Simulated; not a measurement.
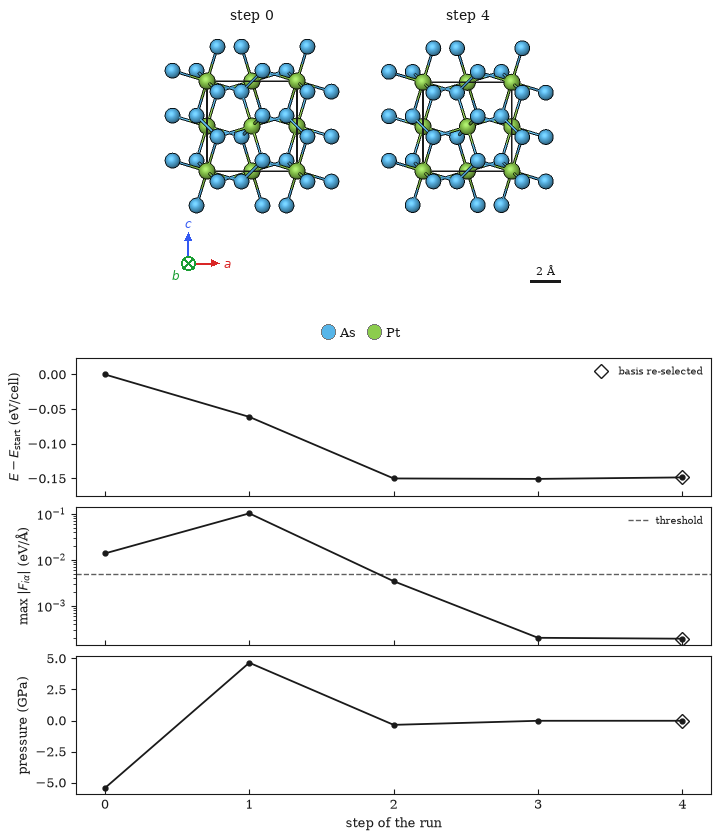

First and last geometry of a relaxation of a crystal of As2Pt (built on the measured structure type), with the history of the run. A ball-and-stick model of the cell of the calculation, seen along the b axis.

Computed with DFT, PBEsol, plane waves, PAW. Settings: plane-wave cutoff 420 eV; k-point mesh 4 × 4 × 4; occupations fermi dirac; smearing width 0.02 eV; no spin polarisation; cell and atoms relaxed; force threshold 0.005 eV/Å.

Read the history and describe the run.

It converged. No atom moves by more than 0.005 Å relative to the cell. The volume changes by −3.8 %, with a = b = c 6.058 → 5.981 Å (−1.3 %). Near-neighbour distances that change, for instance: As–Pt 2.528 → 2.495 Å, As–As 2.444 → 2.421 Å. The space group stays Pa-3 (No. 205). After 3 accepted moves (4 points after the start) the energy has fallen by 0.149 eV per cell of the calculation. Largest force component: 0.014 eV/Å at the start, 0.00019 eV/Å at the end. Pressure: −5.44 GPa at the start and −0.02 GPa at the end. The SCF was repeated once at an unchanged geometry on a basis and grid sized afresh for the cell, which shifted the energy by 2.2 meV per cell of the calculation at most. Cost: 15 s on 4 threads of Arm Neoverse V2, with other jobs on the host, peak memory 0.92 GiB.
